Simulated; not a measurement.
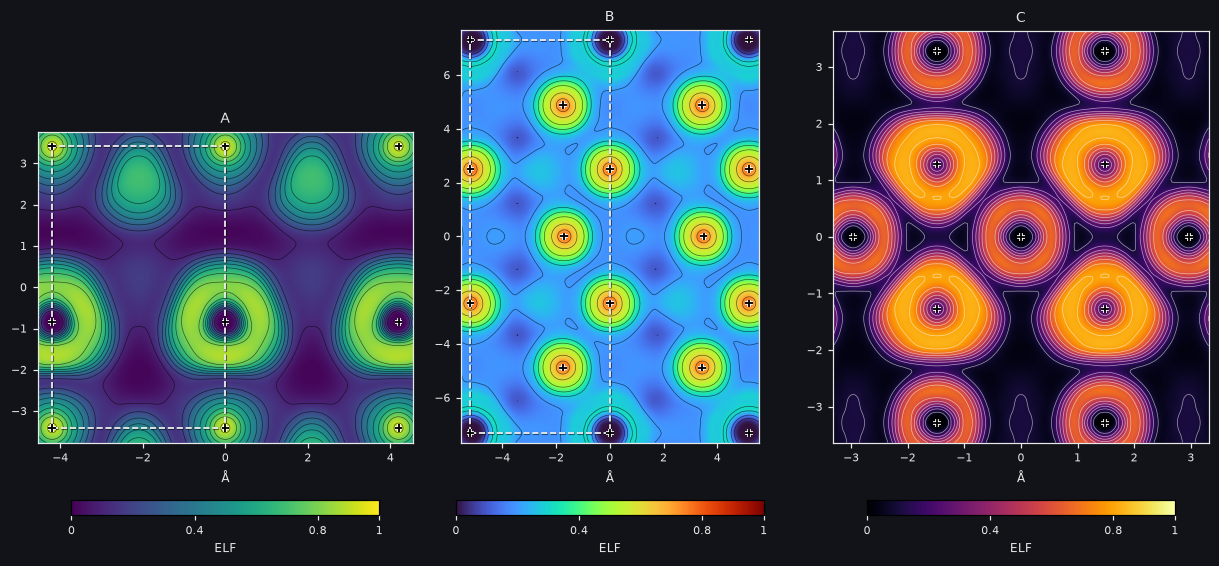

The electron localisation function of 3 systems, each on a plane through atoms (crosses mark nuclei in the plane).

The calculation used DFT PBE, scalar-relativistic, plane waves, PAW.

System 1: SnAu$_{5}$, the (100) plane of the conventional cell. Space group R32; computed without spin polarisation.

System 2: CdS, the (010) plane of the conventional cell. Space group P6₃mc.

System 3: TiO$_{2}$, the (110) plane of the conventional cell. Space group P4₂/mnm; computed without spin polarisation.

```yaml
crystal:
  lattice:
    - [4.64328, 0.00000, 0.00000]
    - [0.00000, 4.64328, 0.00000]
    - [0.00000, 0.00000, 2.96388]
  atoms:
    - { symbol: Ti, position: [0.00000, 0.00000, 0.00000] }
    - { symbol: Ti, position: [0.50000, 0.50000, 0.50000] }
    - { symbol: O, position: [0.30513, 0.30513, 0.00000] }
    - { symbol: O, position: [0.19487, 0.80513, 0.50000] }
    - { symbol: O, position: [0.69487, 0.69487, 0.00000] }
    - { symbol: O, position: [0.80513, 0.19487, 0.50000] }
```

Which map belongs to which system?

Panel A is system 2, CdS: the plane holds Cd and S. Cd–S (2.57 Å): the ELF peaks at about 0.90 in the valence shell of S, 0.9 Å from its nucleus, and is about 0.35 at the midpoint. Panel B is system 1, SnAu$_{5}$: the plane holds Sn and Au. Au–Au (2.95 Å): the ELF is about 0.20 at the midpoint (no localised pair shows between them). Panel C is system 3, TiO$_{2}$: the plane holds Ti and O. Ti–O (1.96 Å): the ELF peaks at about 0.80 in the valence shell of O, 0.6 Å from its nucleus, and is about 0.20 at the midpoint; no shared electron pair shows on this line.

Wall times: PBE single point (2 runs, 4 to 6 atoms), 63 to 70 s each on one thread of Arm Neoverse V2; PBE cell relaxation (6 atoms), 9.1 min on one thread of Arm Neoverse V1. Launch command: `dft run input.yaml --threads 1 --pin off --max-ram 2560MiB --backend cpu --events-out ev --progress --plain --runs-dir out`. The times give a sense of scale, and aren't a controlled comparison. The hosts were shared, and the program was a development build.
